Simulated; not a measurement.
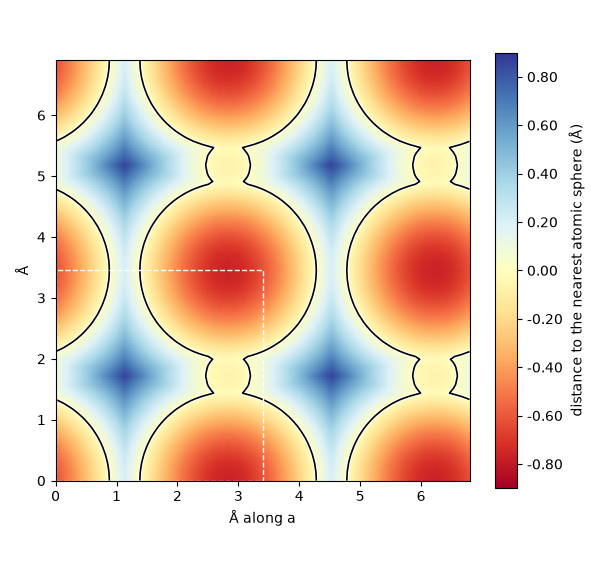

Map of the distance to the nearest atomic sphere in HfS (P-6m2, No. 187), computed on the section y = 0.667 (parallel to a and c; the dashed line is one cell). The black line marks the spheres' surfaces; positive values are empty space; unlabelled circles belong to atoms above or below the section.

Atoms are hard spheres with covalent radii (Cordero): Hf 1.75 Å, S 1.05 Å.

The cell is taken from the end point of a relaxation with DFT PBE, scalar-relativistic, plane waves, PAW.

```cif
data_structure
_symmetry_space_group_name_H-M 'P-6m2'
_symmetry_Int_Tables_number 187
_cell_length_a 3.3978
_cell_length_b 3.3978
_cell_length_c 3.4522
_cell_angle_alpha 90.000
_cell_angle_beta 90.000
_cell_angle_gamma 120.000
_cell_volume 34.52
loop_
_atom_site_label
_atom_site_type_symbol
_atom_site_symmetry_multiplicity
_atom_site_Wyckoff_symbol
_atom_site_fract_x
_atom_site_fract_y
_atom_site_fract_z
_atom_site_occupancy
Hf1 Hf 1 a 0.00000 0.00000 0.00000 1
S1 S 1 f 0.66667 0.33333 0.50000 1
```

Where is the largest hole in this section, and how large is it?

At 0.333, 0.667, 0.500 (fractional), where the distance reaches 0.86 Å; it is enclosed by 6 Hf + 3 S. It is the largest hole of the crystal.

How much of the crystal lies outside the spheres?

About 22 % of the cell's volume, and 40 % of this section's area.

What can pass through?

The largest sphere that fits anywhere has a diameter of 1.73 Å; the largest that can travel through the crystal, about 0.4 Å.

The PBE cell relaxation behind this (2 atoms in its input) took 97 s of wall time on one thread of Intel Xeon Platinum 8375C (Ice Lake), with a peak memory of 0.61 GiB. Launch command: `dft run input.yaml --threads 1 --pin off --max-ram 2048MiB --backend cpu --events-out ev --progress --plain --runs-dir out`. The host was shared, so the time is rough. The program was a development build.
